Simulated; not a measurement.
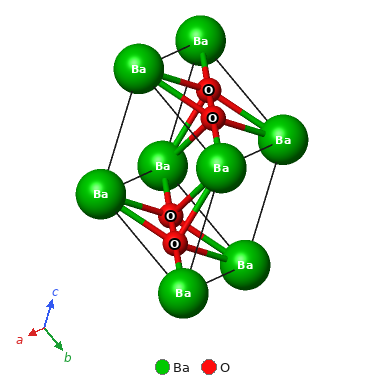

System: BaO₂, space group I4/mmm (No. 139). The picture shows the cell.

Starting cell:
```xyz
3
Lattice="-1.9008 1.9008 3.3893 1.9008 -1.9008 3.3893 1.9008 1.9008 -3.3893" Properties=species:S:1:pos:R:3 pbc="T T T"
Ba    0.0000    0.0000    0.0000
O     0.0000    0.0000    4.1302
O     0.0000    0.0000    2.6484
```

Calculation: Born effective charges by linear response at the zone centre, in units of the proton charge, Cartesian axes of the given cell; plane-wave DFT, no spin polarisation. Level: PBE.

k mesh 10×10×10; occupations fixed; potentials built-in PAW; wave cutoff 420 eV; density cutoff 1680 eV; program settings xc grid level 2, xc grid task field_response.

What does the calculation give for the mean Born effective charge of each atom? The cases: Ba; O 1; O 2.

The largest in size is that of Ba, 2.91 e, and the charges add up to 0.00 e. The diagonal components of each atom differ by at most 0.07 e.

```json
{"atom": "Ba", "mean Born effective charge (e)": "2.91", "Born charge xx (e)": "2.930", "Born charge zz (e)": "2.862"}
{"atom": "O 1", "mean Born effective charge (e)": "-1.45", "Born charge xx (e)": "-1.465", "Born charge zz (e)": "-1.431"}
{"atom": "O 2", "mean Born effective charge (e)": "-1.45", "Born charge xx (e)": "-1.465", "Born charge zz (e)": "-1.431"}
```

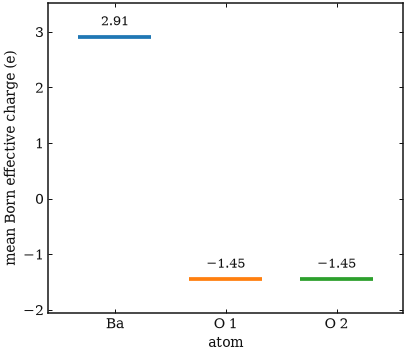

Limits of the calculation: spin-orbit coupling left out, heavy elements.

Timing: a run of the calculation behind this (3 atoms in its input) took 67 s (wall time) on one thread of Intel Xeon at 2.3 GHz, with a peak memory of 0.99 GiB. The command was `dft run input.yaml --threads 1 --pin off --max-ram 3584MiB --backend cpu --events-out ev --progress --plain --runs-dir out`. The host was shared, and the program was a development build.
